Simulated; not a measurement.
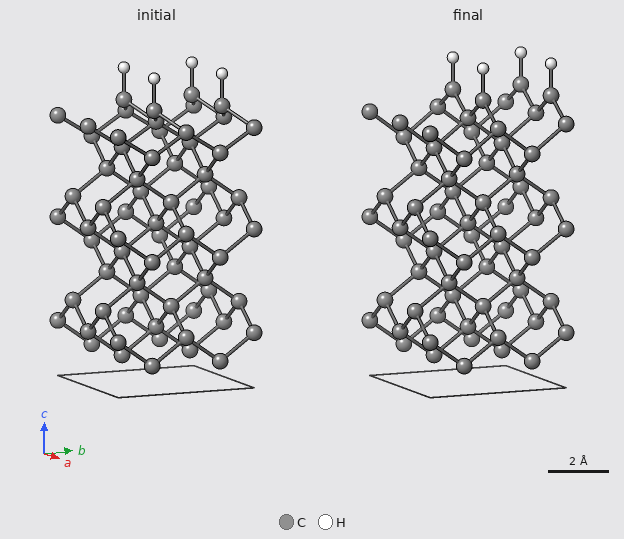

The structure of a slab of composition HC11 (cut from the Fd-3m phase) before (left) and after (right) a constrained relaxation, at one scale.

Style: ball-and-stick. Shown: the 2 × 2 repeat of the cell, outlined in the plane, without the vacuum, slightly off an axis.

Case: CH put at a hollow C-C site. The slab is the (1 0 0) face of C with CH on it. 5 atoms are held fixed.

The calculation used DFT PBEsol, scalar-relativistic, plane waves, PAW. Set-up: plane-wave cutoff 420 eV; k-point mesh 11 × 11 × 1; occupations gaussian; smearing width 0.05 eV; collinear spin; dipole correction; atoms relaxed in a fixed cell; force threshold 0.03 eV/Å; at most 70 steps.

### Describe what moved and what it gained.

After 7 geometry steps the energy has fallen by 3.216 eV per cell of the calculation. The largest force component left free by the constraints goes from 6.7 to 0.0023 eV/Å. The largest moves, 0.70 Å, are those of C and H atoms. Largest moves by element: C 0.70 Å, H 0.70 Å. The lattice vectors keep their values. Near-neighbour distances that change, for instance: C–C 1.971 → 2.478 Å, C–C 1.481 → 1.570 Å, C–C 1.528 → 1.482 Å, C–C 1.559 → 1.533 Å. Bond angles that change, for instance: C–C–C 81.9° → 108.5°, C–C–C 123.8° → 108.5°, C–C–C 116.1° → 106.3°. The program noted that the starting moments weren't kept. The run may lie on a higher electronic state than the lowest, so the end point isn't shown to be the ground-state structure. The run took 24 min on 1 thread of Intel(R) Xeon(R) Platinum 8259CL CPU @ 2.50GHz (Skylake/Cascade Lake), on a shared host, peak memory 0.68 GiB.

Limits of the set-up: the periodic images lie only 2.5 Å apart, so the values are limited by the cell's size.
